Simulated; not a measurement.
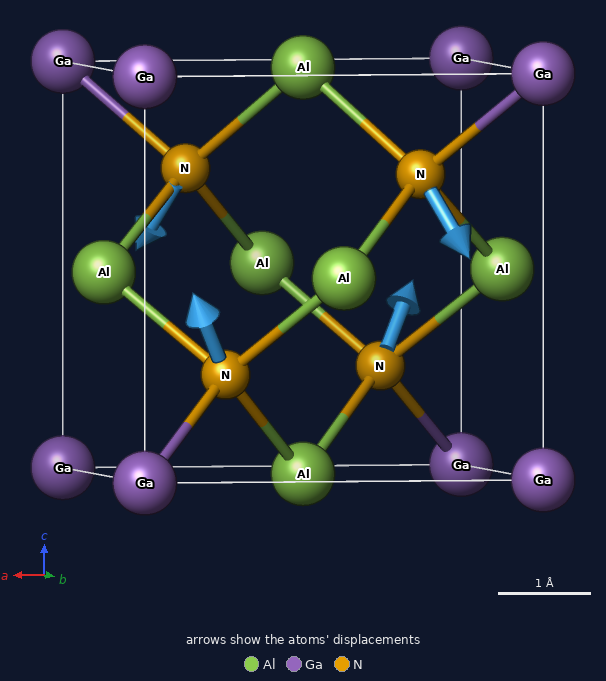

Phonons of a crystal of Al3GaN4 at 1.02 times its rest volume, space group P-43m (No. 215), at the zone centre. The optical levels lie at 241 (×3), 327 (×3), 508 (×3), 591 (×3), 635 (×3), 638 (×3), 667, 685 (×2) cm⁻¹. One mode is drawn. Displacements are drawn as blue arrows; their common scale and sign are arbitrary. Style: ball-and-stick. Shown: the cell of the calculation, from a free direction.

All numbers below come from an electronic-structure code, DFT PBEsol, scalar-relativistic, plane waves, PAW. (plane-wave cutoff 420 eV; k-point mesh 6 × 6 × 6; occupations fixed; no spin polarisation)

Frequencies are those without the non-analytic (LO–TO) term.

### Which of these frequencies is the drawn mode's?

The level at 685 cm⁻¹. This is the E mode (doubly degenerate; one member of the set is drawn), the highest optical level, Raman-active by symmetry. The Al and Ga atoms stay at rest; atoms of one kind move against one another, with no net shift of their sublattice; it stretches short Al–N bonds (1.91 Å).

The PBEsol phonon run behind this took 89 s of wall time on 2 threads of Intel Xeon Platinum 8488C (Sapphire Rapids), with a peak memory of 1.4 GiB. The command was `dft run input.yaml --threads 2 --pin off --max-ram 6144MiB --backend cpu --events-out ev --progress --plain --runs-dir out`. The host was shared, and the program was a development build.
